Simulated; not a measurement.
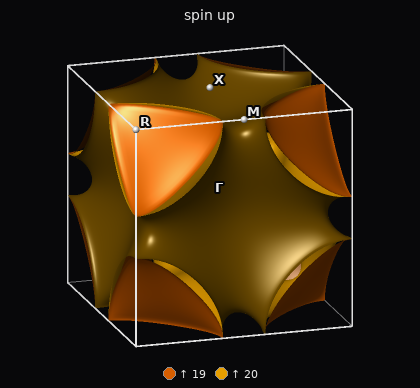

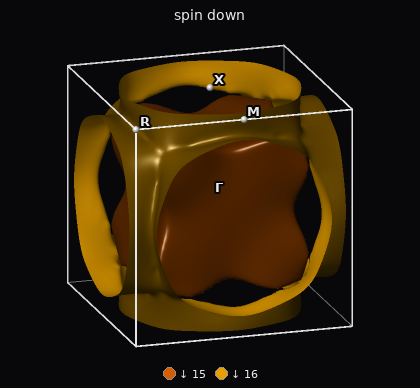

Spin-resolved Fermi surfaces of MnAu (Pm-3m); the net moment is 4.2 μB per cell, and spin up is the majority channel.

Method: DFT PBE, scalar-relativistic, plane waves, PAW; levels and slopes on a dense k mesh at the converged density. Collinear spin polarisation. Mesh 34×34×34, interpolated with the band slopes. The geometry was not relaxed. The cell comes from a database of computed structures, not from a measurement.

How do the two spin channels differ at the Fermi level?

Spin up has two and spin down two bands crossing, with 0.32 and 0.75 states/eV per cell, so (N↑ − N↓)/(N↑ + N↓) = −0.41.

The run ends with a net moment of 4.2 μB a cell, the order reached from its starting moments, not necessarily the lowest. Spin-orbit coupling is left out; with Au it can split, shift or remove sheets. Necks and pockets thinner than about two mesh steps aren't resolved, so separate pockets may in truth be joined.

Timing: the run behind this (2 atoms in its input) took 2.1 min (wall time) on one thread of Arm Neoverse N1, with a peak memory of 0.94 GiB. The host was shared, so the time is rough. The program was a development build.
